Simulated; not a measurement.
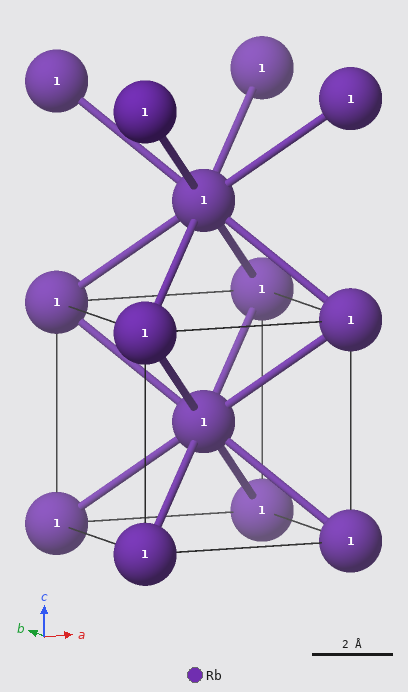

Reference structure: a symmetric starting cell of Rb. Style: ball-and-stick. Shown: the conventional cell (2 times the calculation's cell), repeated 1 × 1 × 2 with one cell outlined, slightly off an axis. Lengths and directions refer to the drawn axes.

Level of theory: DFT PBE, scalar-relativistic, plane waves, PAW. Settings: plane-wave cutoff 420 eV; k-point mesh 10 × 10 × 10; occupations gaussian; smearing width 0.1 eV; no spin polarisation.

The variant: All lengths are scaled by +0.6 % (volume +1.9 %), the atoms keeping their fractional coordinates. No relaxation follows. The starting cell wasn't computed here and needn't be at equilibrium, so the pressure needn't be due to the change alone.

### Predict the response.

Near-neighbour distances before and after: Rb–Rb 4.860 → 4.891 Å. The space group stays Im-3m (No. 229). The pressure is 0.0 GPa (not all of it need come from the change, since the unchanged cell can be under pressure at this level too). All forces vanish by symmetry.

Cost: the PBE single point behind this took 4 s of wall time on one thread (processor not recorded). Launch command: `dft run input.yaml --threads 1 --pin off --max-ram 1331MiB --backend cpu --events-out ev --progress --plain --runs-dir out`. The program was a development build.
